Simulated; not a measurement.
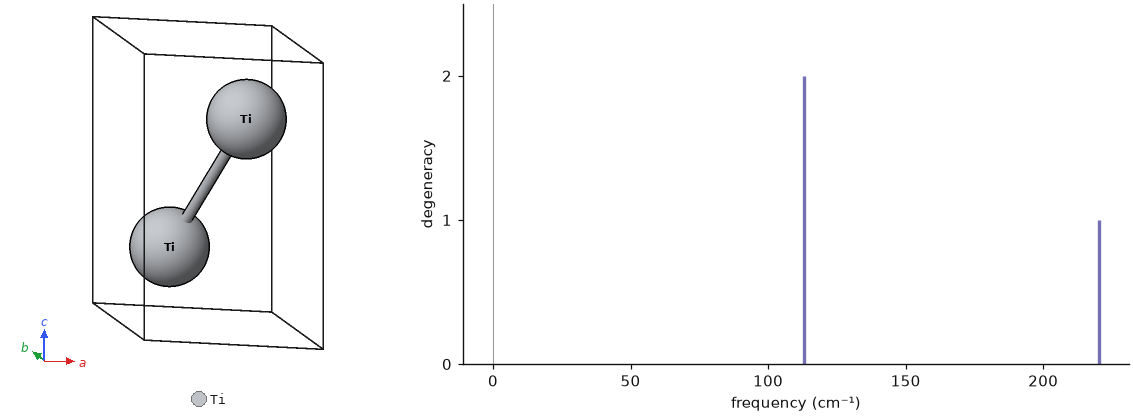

Plotted: zone-centre optical phonon frequencies (the three acoustic modes are left out) for Ti, space group P6_3/mmc (No. 194). The conventional cell is drawn beside the plot.

The given structure:
```cif
data_structure
_symmetry_space_group_name_H-M 'P 1'
_symmetry_Int_Tables_number 1
_cell_length_a 2.8983
_cell_length_b 2.8983
_cell_length_c 4.6015
_cell_angle_alpha 90.000
_cell_angle_beta 90.000
_cell_angle_gamma 120.000
_cell_volume 33.48
loop_
_atom_site_label
_atom_site_type_symbol
_atom_site_fract_x
_atom_site_fract_y
_atom_site_fract_z
_atom_site_occupancy
Ti1 Ti 0.33333 0.66667 0.25000 1
Ti2 Ti 0.66667 0.33333 0.75000 1
```

How it was computed, with an electronic-structure code: harmonic phonon frequencies at the zone centre with atoms at rest in the given cell, without the long-range term of polar modes, the three translations left out, imaginary frequencies are negative; plane waves with PAW datasets, Γ-centred k mesh. Level: PBE, no spin polarisation.

```json
{"setting": "wave cutoff", "value": "420 eV"}
{"setting": "k mesh", "value": "18×18×10"}
{"setting": "occupations", "value": "Fermi–Dirac"}
{"setting": "smearing width", "value": "0.15 eV"}
{"setting": "pressure", "value": "5 GPa"}
{"setting": "phonon method", "value": "linear response"}
```

**Are there unstable modes?**

No frequency is imaginary, so the structure is stable to these displacements (zone-boundary modes weren't tested here).

**Where does the highest mode lie?**

The highest mode lies at 220.2 cm⁻¹.

**List the optical modes with their degeneracies.**

112.9 (×2), 220.2 cm⁻¹.

Note: metal sensitive to the k mesh.

Timing: the PBE phonon run behind this took 51 s of wall time on one thread of Intel Xeon Platinum 8375C (Ice Lake), with a peak memory of 1.3 GiB. Launch command: `dft run input.yaml --threads 1 --pin off --max-ram 3072MiB --backend cpu --events-out ev --progress --plain --runs-dir out`. The host was shared with other jobs. The program was a development build.
